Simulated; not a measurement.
# BaGaSnH: single-point calculation

BaGaSnH (P3m1, 4 atoms in the cell), computed with DFT, PBE, plane waves, PAW, no spin polarisation.

The structure derives from an entry of the Crystallography Open Database. Figures and captions count atoms from 1; the log counts them from 0 in places.

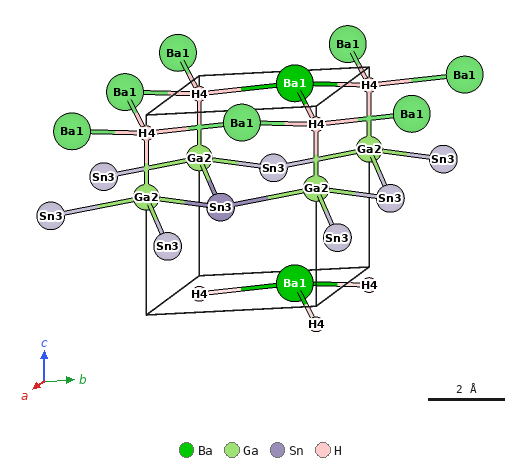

Fig. 1: The structure (ball-and-stick view of the cell of the calculation, seen slightly off an axis; neighbours outside the cell are drawn fainter; atoms are numbered from 1 in the order of the input).

**Input file**
```yaml
crystal:
  lattice:
    - [4.6274678353, 0.0, 0.0]
    - [-2.3137339177, 4.0075047006, 0.0]
    - [0.0, 0.0, 5.4811180666]
  atoms:
    - { symbol: Ba, position: [0.3333333333, 0.6666666667, -0.0015444953] }
    - { symbol: Ga, position: [0.0, 0.0, 0.5888726974] }
    - { symbol: Sn, position: [0.6666666667, 0.3333333333, 0.4594545838] }
    - { symbol: H, position: [0.0, 0.0, 0.9095172142] }
basis:
  ecutwfc: 420
kpoints:
  mp_grid: { grid: [12, 12, 8] }
hamiltonian:
  xc: pbe
scf:
  occupations: { method: tetrahedron_uncorrected }
  eigensolver: { kind: davidson }
output:
  forces: true
  eigenvalues: true
  stress: true
```

Machine: 1 thread of Arm Neoverse V1, 24 GiB of memory available, shared host.

Run as:
```bash
dft run input.yaml --threads 1 --pin off --max-ram 2560MiB --backend cpu --events-out ev --progress --plain --runs-dir out
```

**The program's output**
```
Engine: dft, aarch64-unknown-linux-gnu
Pseudopotentials: kind: paw
Pseudopotential: Ba, paw, valence charge 10, recommended cutoff 420 eV (normal), Ba.paw
Pseudopotential: Ga, paw, valence charge 13, recommended cutoff 420 eV (normal), Ga.paw
Pseudopotential: Sn, paw, valence charge 14, recommended cutoff 420 eV (normal), Sn.paw
Pseudopotential: H, paw, valence charge 1, recommended cutoff 420 eV (normal), H.paw
Functional definition: PBE
  parameter kappa = 0.804
  parameter beta = 0.06672455060314922
  exchange = pbe_x(kappa = kappa, mu = beta*pi^2/3)
  correlation = pbe_c(beta = beta)
davidson cushion auto → on  (no smearing: the cushion is to keep the highest requested band from converging to the state above it; pin scf.eigensolver.cushion to override)
Crystal: 4 atoms, lattice volume = 101.645 Å³
Basis set: ecut = 420 eV, 1981 PW (Γ), exchange–correlation on 64×64×80 points (8 copies of the dense FFT grid, shifted against one another)
Bands: 23, of which v1, the nominal top of the filled ones, is band 19 counted from 1 (18 counted from 0)
Symmetry: 6 space group operations
Space group: P3m1 (ITA 156), of the structure as read, at distance tolerance 4.7e-5 Å
k-points: 131 of 1152 (time reversal used)
Non-local potential: Ba, projectors of the file, l = 0: 3, l = 1: 2, l = 2: 2, l = 3: 2
Non-local potential: Ga, projectors of the file, l = 0: 2, l = 1: 2, l = 2: 3, l = 3: 1
Non-local potential: Sn, projectors of the file, l = 0: 2, l = 1: 2, l = 2: 2, l = 3: 2
Non-local potential: H, projectors of the file, l = 0: 2, l = 1: 1
PAW form: soft (Blöchl's): semilocal exchange-correlation on the pseudo side does not see the compensation charge
PAW one-centre angular grid: Ba, 194 points (default); XC on 64 Gauss nodes
PAW one-centre angular grid: Ga, 590 points (default); XC on 64 Gauss nodes
PAW one-centre angular grid: Sn, 590 points (default); XC on 64 Gauss nodes
PAW one-centre angular grid: H, 110 points (default); XC on 64 Gauss nodes
Initial density: superposition of atomic densities (neutral atoms: chi_scale 0, normalization atom), corrected by the library's trained network
Initial wavefunctions: pseudopotential atomic-orbital guess
Functional: x = pbe(κ = 0.804, μ = 0.2195149727645171), c = pbe(β = 0.06672455060314922)
SCF iter   1: F=—  HF=-15774.701190 eV  |F-HF|=—  |Δ(HF+E_count)|=         —  Δρ=1.77e-3  dr2=4.76e-3  ethr=1.77e-3  ⟨swp⟩=13.1  Hψ=16292  notcnv=1
preconditioner: auto → Kerker (q_TF=auto, 2.316 Å⁻¹)  [metal: no gap  n_scr=22 (ndim 8)  ℏωp=22.1 eV  f_vac=0.000]
SCF iter   2: F=—  HF=-15774.703124 eV  |F-HF|=—  |Δ(HF+E_count)|=   1.93e-3  Δρ=1.15e-3  dr2=2.36e-3  ethr=1.25e-5  ⟨swp⟩=6.8  Hψ=11215  notcnv=0  defer=45
iter 3 solved again at ethr=5.25e-7 eV; its pass at ethr=6.20e-6 eV (dr2=2.00e-4 eV) is discarded
SCF iter   3: F=—  HF=-15774.703080 eV  |F-HF|=—  |Δ(HF+E_count)|=   4.41e-5  Δρ=2.88e-4  dr2=1.91e-4  ethr=5.25e-7  ⟨swp⟩=4.7  Hψ=16118  notcnv=0  defer=10
SCF iter   4: F=—  HF=-15774.703081 eV  |F-HF|=—  |Δ(HF+E_count)|=   9.68e-7  Δρ=1.41e-4  dr2=5.64e-5  ethr=5.02e-7  ⟨swp⟩=3.0  Hψ=6967  notcnv=0  defer=2
SCF iter   5: F=—  HF=-15774.703096 eV  |F-HF|=—  |Δ(HF+E_count)|=   1.52e-5  Δρ=6.25e-5  dr2=6.93e-6  ethr=1.48e-7  ⟨swp⟩=3.9  Hψ=8479  notcnv=0  defer=5
SCF iter   6: F=—  HF=-15774.703098 eV  |F-HF|=—  |Δ(HF+E_count)|=   1.56e-6  Δρ=3.40e-5  dr2=1.65e-6  ethr=1.82e-8  ⟨swp⟩=4.5  Hψ=11031  notcnv=0  defer=1
SCF iter   7: F=—  HF=-15774.703097 eV  |F-HF|=—  |Δ(HF+E_count)|=   9.71e-7  Δρ=2.12e-5  dr2=3.01e-7  ethr=4.34e-9  ⟨swp⟩=4.1  Hψ=9265  notcnv=0  defer=1
SCF iter   8: F=-15774.703096 eV  HF=-15774.703096 eV  |F-HF|=2.49e-8  |Δ(HF+E_count)|=   7.41e-8  Δρ=5.79e-6  dr2=6.55e-8  ethr=7.91e-10  ⟨swp⟩=4.2  Hψ=9456  notcnv=0
SCF 1 converged in 8 iterations: F = -15774.703096 eV  dr2 = 6.55e-8
  Residual-converged pass: ⟨swp⟩=4.0  Hψ=8911  notcnv=0  max |occ|·‖R‖ = 6.2e-6 eV (tolerance 6.7e-6 eV)  dr2=6.31e-8  dr2_onsite=7.05e-9  max |Δocc| = 0.0e0
  greatest PAW one-centre occupation: 0.994 electrons in one spin orbital (limit 2), on the Ga atom at site 1 (counted from 0), in its partial waves of l = 2
SCF converged after 8 iterations
Free energy (F): -15774.703096 eV
Harris-Foulkes:  -15774.703096 eV  (|F-HF|=2.49e-8)
Internal energy: -15774.703096 eV  (E = F + TS)
E sigma→0 (E₀):  -15774.703096 eV
Fermi energy:    8.047215 eV
--- Per-component energies (eV) ---
  E_band       = -223.327232
  E_kinetic    = 483.712588
  E_local      = -3746.585097  (includes V_loc(G=0)·N_el)
  E_nonlocal   = 449.365586
  E_hartree    = 1847.160479
  E_xc         = -628.286696
  E_vxc        = -300.891373  (∫ρ·V_xc dr)
  E_paw        = -11351.593049  (= ΣΔE_a)
  E_vpaw       = -803.241319  (= ΣTr[D̂ρ^β])
  E_aug_tail   = -0.001270  (compensation charges beyond the density's cutoff)
  E_ewald      = -2828.475636
  E_smearing   = -0.000000  (= −TS)
  E_closure    = 0.000000  (closes the sum)
  Σ components = -15774.703096   (vs F -15774.703096, Δ=0.00e0)
--- Forces (eV/Å), atoms counted from 1 ---
  atom   1  Ba     0.00000000     0.00000000     0.00899899
  atom   2  Ga     0.00000000     0.00000000    -0.00577737
  atom   3  Sn    -0.00000000    -0.00000000    -0.00052813
  atom   4  H     -0.00000000    -0.00000000    -0.00276311
  max |Σ_I F_I| component: 6.96e-5 eV/Å
--- Stress (GPa, compression-positive) ---
       -0.953704      -0.000000      -0.000000
        0.000000      -0.953704      -0.000000
       -0.000000       0.000000      -0.920383
  P = ⅓ Tr σ = -0.9426 GPa (-9.426 kbar)
--- Band table (eV; the first three rows and the last of 131) ---
  k-point 0: bands = ["-19.9738", "-12.7811", "-12.7811", "-12.7075", "-12.7075", "-12.6915", "-6.7648", "-6.7170", "-6.7170", "-6.6868", "-6.6868", "-5.2903", "-5.0501", "-5.0501", "-1.0526", "3.4063", "6.6558", "7.5643", "7.5643", "8.5333", "10.9985", "10.9985", "11.2674"]
  k-point 1: bands = ["-19.9736", "-12.7811", "-12.7811", "-12.7076", "-12.7076", "-12.6914", "-6.7645", "-6.7170", "-6.7170", "-6.6869", "-6.6869", "-5.3098", "-5.0495", "-5.0495", "-0.9792", "3.2647", "6.7583", "7.6167", "7.6167", "8.5591", "10.5650", "10.5650", "11.1137"]
  k-point 2: bands = ["-19.9732", "-12.7811", "-12.7811", "-12.7077", "-12.7077", "-12.6912", "-6.7637", "-6.7168", "-6.7168", "-6.6871", "-6.6871", "-5.3555", "-5.0479", "-5.0479", "-0.7912", "2.9306", "7.0299", "7.7616", "7.7616", "8.5511", "10.0192", "10.0192", "10.7413"]
  k-point 130: bands = ["-19.9499", "-12.7791", "-12.7788", "-12.7100", "-12.7078", "-12.6862", "-6.7552", "-6.7258", "-6.7097", "-6.6942", "-6.6830", "-5.3347", "-5.2499", "-5.2463", "1.2251", "1.2499", "4.5541", "5.7339", "7.1719", "10.5088", "11.2128", "11.2664", "12.0230"]
```

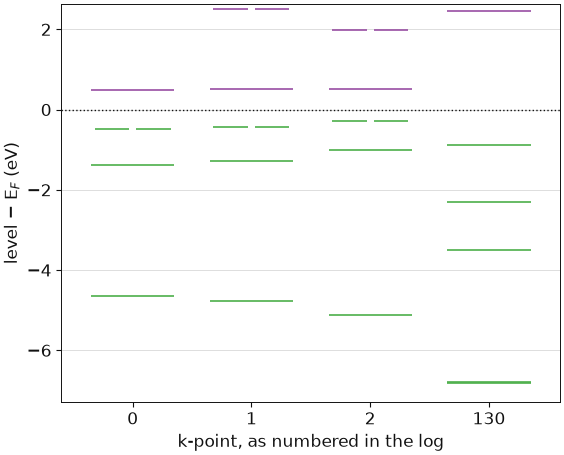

Fig. 2: Kohn–Sham levels near the Fermi level (dotted) at the few k-points that the log prints; levels within 0.02 eV of each other stand side by side. The system is metallic on the full mesh.

**Results in brief**

```tsv
quantity	value
outcome	converged
space group (tolerance 0.01 Å)	P3m1 (156)
electrons treated	38
free energy	−15774.7031 eV
Fermi energy	8.047 eV
gap on the k-point mesh	none (metallic)
pressure	−0.94 GPa
largest force (length of the vector)	0.009 eV/Å
wall time	58 s
peak memory	0.46 GiB
```

**Remarks**

Settings chosen away from the usual ones: scf.occupations.width removed; scf.occupations.method set to tetrahedron_uncorrected (from gaussian); scf.eigensolver.kind set to davidson.
